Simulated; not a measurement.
## A series of single points on Ag

System: Ag (2 atoms in the cell).
Method: DFT PBEsol, scalar-relativistic, plane waves, PAW, no spin polarisation.

The 6 runs differ only in the geometry, by a shift of atoms along one path in a fixed cell. The shift s is measured from run 4: Ag1 moves along the Cartesian direction (1.00, 0.00, 0.00), and Ag2 with it in fixed proportion. The structure derives from an entry of the Crystallography Open Database.

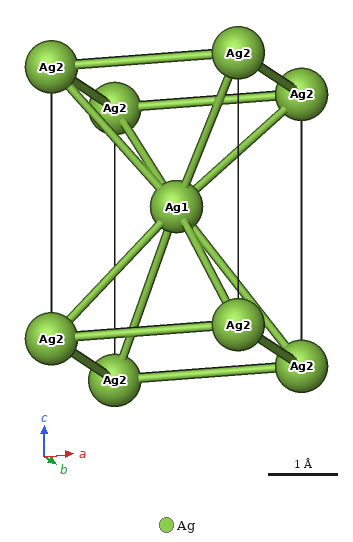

Figure 1. The structure of run 4 (ball-and-stick view of the cell of the calculation, seen at an oblique angle; atoms are numbered from 1 in the order of the input). An atom can appear more than once, as a periodic image.

**Input of run 4**
```yaml
crystal:
  lattice:
    - [0.0, -2.0431, -2.0431]
    - [0.0, 2.0431, -2.0431]
    - [4.0862, 0.0, 0.0]
  atoms:
    - { symbol: Ag, position: [0.5, 0.5, 0.5183544614] }
    - { symbol: Ag, position: [0.0, 0.0, -0.0183544614] }
basis:
  ecutwfc: 420
kpoints:
  mp_grid: { grid: [16, 16, 12] }
hamiltonian:
  xc: pbesol
scf:
  occupations: { method: gaussian, width: 0.15 }
output:
  forces: true
  stress: true
  eigenvalues: true
```

Command:
```bash
dft run input.yaml --threads 2 --pin off --max-ram 5120MiB --backend cpu --events-out ev --progress --plain --runs-dir out
```

Run 3 differs from it as follows:
```diff
-    - { symbol: Ag, position: [0.5, 0.5, 0.5183544614] }
-    - { symbol: Ag, position: [0.0, 0.0, -0.0183544614] }
+    - { symbol: Ag, position: [0.5, 0.5, 0.5036708923] }
+    - { symbol: Ag, position: [0.0, 0.0, -0.0036708923] }
```

**Results, with one run withheld**

```tsv
run	shift s of Ag1 (Å)	free energy per atom, from the lowest run given (meV)	pressure (GPa)	force along the path (eV/Å)
1	−0.1950	59.89	0.97	2.720
2	−0.1350	0.00	−1.75	1.301
3	−0.0600	?	?	?
4	0.0000	11.03	−1.24	−1.641
5	0.0150	24.63	−0.62	−1.989
6	0.0300	40.89	0.11	−2.349
```

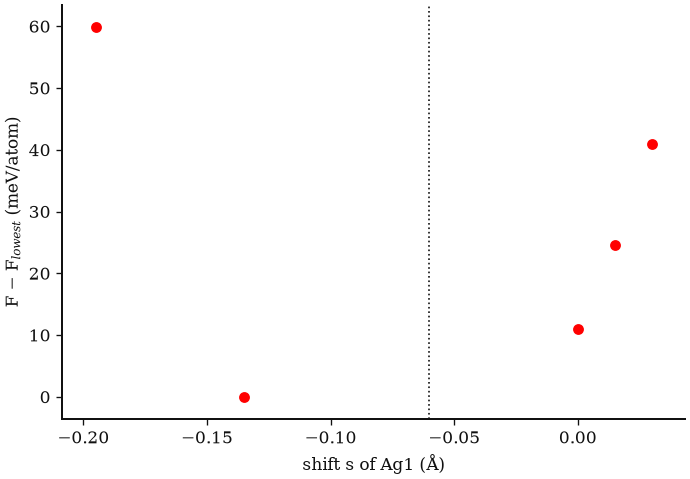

Figure 2. Free energy per atom of the runs given; the dotted line marks run 3.

Estimate the energy of run 3 from the others.

A cubic polynomial in the coordinate, fitted to the 5 runs given, misses them by at most 0.05 meV per atom. With x = s + 0.0570, it reads F = −18.271 + 197.68 x + 5539.3 x² + 19.448 x³ (meV per atom). At run 3 it gives −18.81 meV per atom, and the run itself gives −18.16. The slope of the fit gives a force −dF/ds of −0.329 eV/Å along the path (summed over the atoms that move), and the printed forces give −0.320 eV/Å. The fit has its minimum at s = −0.0748 Å. The fit misses that run by 0.65 meV per atom.

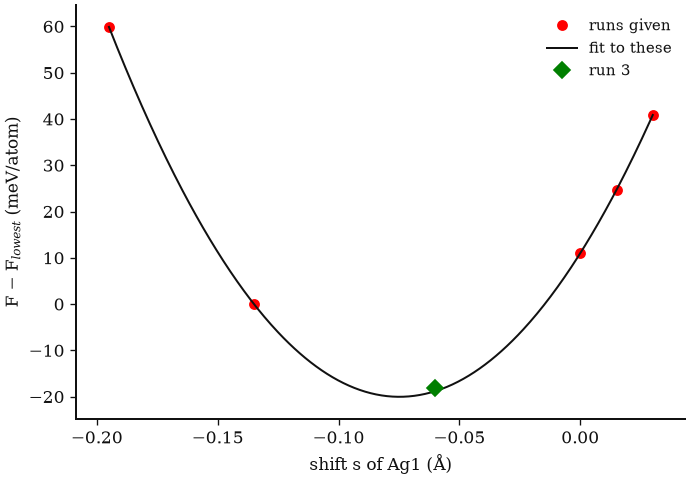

Figure 3. The fit and the withheld run.

**Output, shortened to warnings, some set-up lines, iterations and results (run 3)**
```
Basis set: ecut = 420 eV, 673 PW (Γ), exchange–correlation on 40×40×60 points (8 copies of the dense FFT grid, shifted against one another)
Symmetry: 16 space group operations
k-points: 315 of 3072
Initial density: superposition of atomic densities (neutral atoms: chi_scale 0, normalization atom), corrected by the library's trained network
[...]
SCF iter   1: F=—  HF=-15044.499714 eV  |F-HF|=—  |Δ(HF+E_count)|=         —  Δρ=1.02e-2  dr2=3.31e-2  ethr=1.77e-3  ⟨swp⟩=4.4  Hψ=26024  notcnv=0
SCF iter   2: F=—  HF=-15044.491180 eV  |F-HF|=—  |Δ(HF+E_count)|=   8.53e-3  Δρ=2.66e-3  dr2=2.29e-3  ethr=8.70e-5  ⟨swp⟩=2.3  Hψ=13436  notcnv=0
SCF iter   3: F=—  HF=-15044.490522 eV  |F-HF|=—  |Δ(HF+E_count)|=   6.58e-4  Δρ=1.05e-3  dr2=2.14e-4  ethr=6.02e-6  ⟨swp⟩=2.2  Hψ=9335  notcnv=0
SCF iter   4: F=—  HF=-15044.490489 eV  |F-HF|=—  |Δ(HF+E_count)|=   3.24e-5  Δρ=1.75e-4  dr2=5.22e-6  ethr=5.62e-7  ⟨swp⟩=2.9  Hψ=13848  notcnv=0
SCF iter   5: F=—  HF=-15044.490492 eV  |F-HF|=—  |Δ(HF+E_count)|=   2.44e-6  Δρ=3.95e-5  dr2=5.20e-7  ethr=1.37e-8  ⟨swp⟩=2.9  Hψ=14988  notcnv=0
SCF iter   6: F=-15044.490492 eV  HF=-15044.490492 eV  |F-HF|=1.07e-9  |Δ(HF+E_count)|=   5.62e-8  Δρ=6.70e-6  dr2=1.42e-8  ethr=2.63e-10  ⟨swp⟩=4.9  Hψ=26112  notcnv=0
SCF 1 converged in 6 iterations: F = -15044.490492 eV  dr2 = 1.42e-8
SCF converged after 6 iterations
Free energy (F): -15044.490492 eV
Harris-Foulkes:  -15044.490492 eV  (|F-HF|=1.07e-9)
Internal energy: -15044.485184 eV  (E = F + TS)
E sigma→0 (E₀):  -15044.487838 eV
Entropy (-TS):   -0.005308 eV (-2.654 meV/atom)
Fermi energy:    17.164126 eV
--- Per-component energies (eV) ---
  E_band       = -473.672906
  E_kinetic    = 1054.221634
  E_local      = -4390.023997  (includes V_loc(G=0)·N_el)
  E_nonlocal   = 165.023868
  E_hartree    = 1993.935914
  E_xc         = -367.258324
  E_vxc        = -468.591652  (∫ρ·V_xc dr)
  E_paw        = -7668.968184  (= ΣΔE_a)
  E_vpaw       = -822.172517  (= ΣTr[D̂ρ^β])
  E_aug_tail   = 0.000612  (compensation charges beyond the density's cutoff)
  E_ewald      = -5832.062183
  E_core_change = 0.645478  (= ΣΔE_core)
  E_smearing   = -0.005308  (= −TS)
  E_closure    = -0.000000  (closes the sum)
  Σ components = -15044.490492   (vs F -15044.490492, Δ=0.00e0)
--- Forces (eV/Å), atoms counted from 1 ---
  atom   1  Ag    -0.16012725    -0.00000000    -0.00000000
  atom   2  Ag     0.16012725     0.00000000    -0.00000000
  max |Σ_I F_I| component: 2.17e-19 eV/Å
--- Stress (GPa, compression-positive) ---
       -2.864248       0.000000      -0.000000
        0.000000      -2.469810       0.000000
       -0.000000      -0.000000      -2.469810
  P = ⅓ Tr σ = -2.6013 GPa (-26.013 kbar)
```

Timing: 6 timed runs behind this (PBEsol single point; inputs of 2 atoms) took 4.2 to 4.3 s of wall time each (median 4.3 s), on 2 threads of Arm Neoverse V2. The hosts were shared, and the program was a development build.
